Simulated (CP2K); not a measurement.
System: TiO2, space group R-3m, 3 atoms in the primitive cell. The cell is scaled at fixed shape and fractional positions. At 18.07 Å³/atom, a = 2.995 Å, c = 20.945 Å (hexagonal axes). Computed with CP2K: PBE, POTENTIAL_UZH Ti GTH-PBE-q12, O GTH-PBE-q6; TZVP-MOLOPT-PBE-GTH basis, no spin polarisation, no spin-orbit coupling, 10×10×10 k mesh.

At 18.07 Å³/atom the direct gaps are 2.85 eV (Z), 3.54 eV (F), 3.55 eV (L) and 2.85 eV (Γ).

**How does each gap move from 16.99 Å³/atom to 19.16 Å³/atom?**

Z falls by 0.33 eV, F falls by 0.50 eV, L falls by 0.51 eV and Γ falls by 0.33 eV. Straight lines against ln V have slopes of −2.8 eV at Z, −4.2 eV at F, −4.2 eV at L and −2.8 eV at Γ.

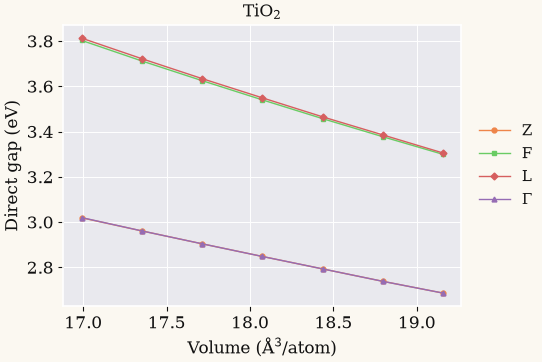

Direct gap at each named k point. In reduced coordinates of the cell that was run, Z is (0.5, 0.5, 0.5), F is (0.5, 0.5, 0) and L is (0.5, 0, 0).

| volume | Z (eV) | F (eV) | L (eV) | Γ (eV) |
| --- | --- | --- | --- | --- |
| 16.99 Å³/atom | 3.02 | 3.80 | 3.81 | 3.02 |
| 17.35 Å³/atom | 2.96 | 3.71 | 3.72 | 2.96 |
| 17.71 Å³/atom | 2.90 | 3.62 | 3.63 | 2.90 |
| 18.07 Å³/atom | 2.85 | 3.54 | 3.55 | 2.85 |
| 18.44 Å³/atom | 2.79 | 3.46 | 3.46 | 2.79 |
| 18.80 Å³/atom | 2.74 | 3.38 | 3.39 | 2.74 |
| 19.16 Å³/atom | 2.69 | 3.30 | 3.30 | 2.69 |

The basis of atomic orbitals isn't converged, which shifts gaps and empty levels. LDA, GGA and most meta-GGA functionals understate gaps. The usual form of TiO2 is rutile or anatase.

Timing: 7 timed runs behind this (PBE single point; inputs of 3 atoms) took 4.2 to 5.5 min of wall time each (median 4.7 min), on one thread of Arm Neoverse N1. Launch command of the longest: `OMP_NUM_THREADS=1 cp2k.psmp -i tio2_scf.inp -o tio2_scf.out`. The hosts were shared with other jobs, which can slow a run.
